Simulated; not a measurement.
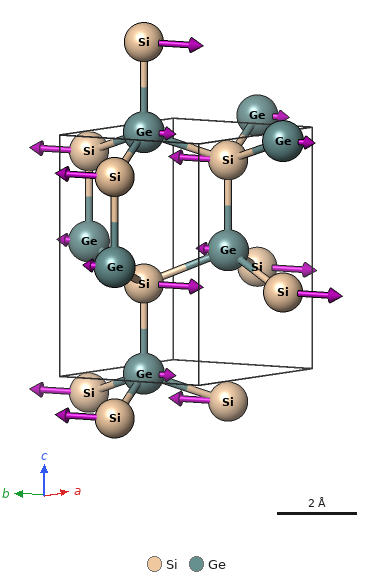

Normal modes of a crystal of SiGe relaxed at 11 GPa, space group P6₃mc (No. 186), at the zone centre. The optical levels lie at 45 (×2), 252, 435, 445 (×2), 448 (×2), 450 cm⁻¹. One mode is drawn. The purple arrows are the displacements of the atoms (eigenvector over the root of the mass), of arbitrary overall length and sign. The picture is a ball-and-stick view of the cell of the calculation, seen from a free direction.

Method: DFT PBEsol, scalar-relativistic, plane waves, PAW. (plane-wave cutoff 420 eV; k-point mesh 12 × 12 × 6; occupations gaussian; smearing width 0.01 eV; target pressure 11 GPa; no spin polarisation)

Frequencies are those without the non-analytic (LO–TO) term.

**Which of these frequencies is the drawn mode's?**

The level at 445 cm⁻¹. This is the E₂ mode (doubly degenerate; one member of the set is drawn), optical level 4 of 6, counted from below, Raman-active by symmetry. All motion is along b; atoms of one kind move against one another, with no net shift of any sublattice; it stretches the shortest Ge–Si bonds (2.31 Å); the kinetic energy is shared as Si 73 %, Ge 27 %.

Run time: the PBEsol phonon run behind this took 2.2 min (wall time) on one thread of Intel Xeon Platinum 8488C (Sapphire Rapids), with a peak memory of 1.7 GiB. Command: `dft run input.yaml --threads 1 --pin off --max-ram 3072MiB --backend cpu --events-out ev --progress --plain --runs-dir out`. The host was shared, so the time is rough. The program was a development build.
